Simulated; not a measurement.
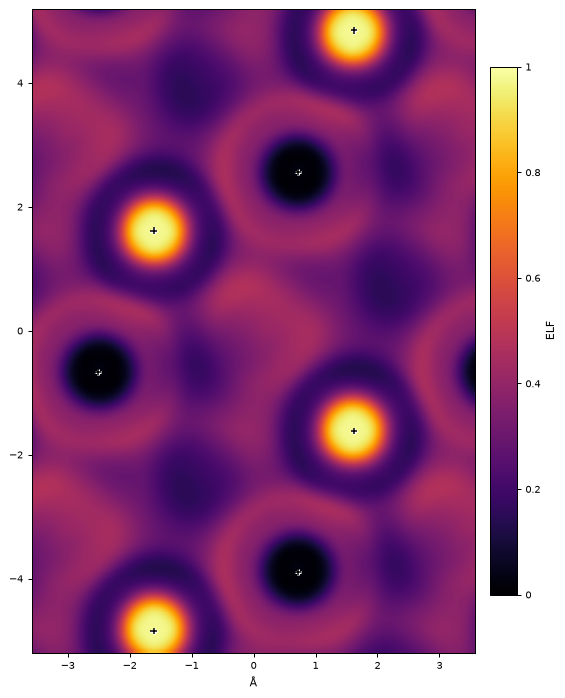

The electron localisation function on a plane through atoms (crosses mark nuclei in the plane).

Method: DFT PBEsol, scalar-relativistic, plane waves, PAW.

Candidates:
A. NbAs₂, a = 3.36 Å, b = 4.96 Å, c = 13.65 Å, α = 96.75°, β = 90.00°, γ = 70.19°. Space group C2/m.
B. CoGe, a = 6.46 Å, b = 6.46 Å, c = 7.91 Å, α = 90.00°, β = 90.00°, γ = 120.00°. Space group R3; a structure from a database of computed crystals, not necessarily the ambient phase; changed on purpose from its base cell (atom 5 (Ge) moved +0.100 A towards its neighbour atom 1 (Co) at 2.360 A); not relaxed (largest force 1.6 eV/Å); computed without spin polarisation.
C. TiSi, a = 3.61 Å, b = 4.13 Å, c = 3.79 Å, α = 90.00°, β = 90.00°, γ = 90.00°. Space group Cmmm; a structure from a database of computed crystals, not necessarily the ambient phase; computed without spin polarisation.

**Which candidate gave the map?**

Candidate B: CoGe on the (101) plane of the conventional cell, which holds Co and Ge. Co–Ge (2.45 Å): the ELF is about 0.40 at the midpoint.

Timing: 3 timed runs behind this (PBEsol single point; inputs of 2 to 12 atoms) took 24 s to 2.1 min of wall time each, on 1 to 2 threads of AMD EPYC 7R43 (Zen 3) or Intel Xeon 6975P-C (Granite Rapids). The hosts were shared, and the program was a development build.
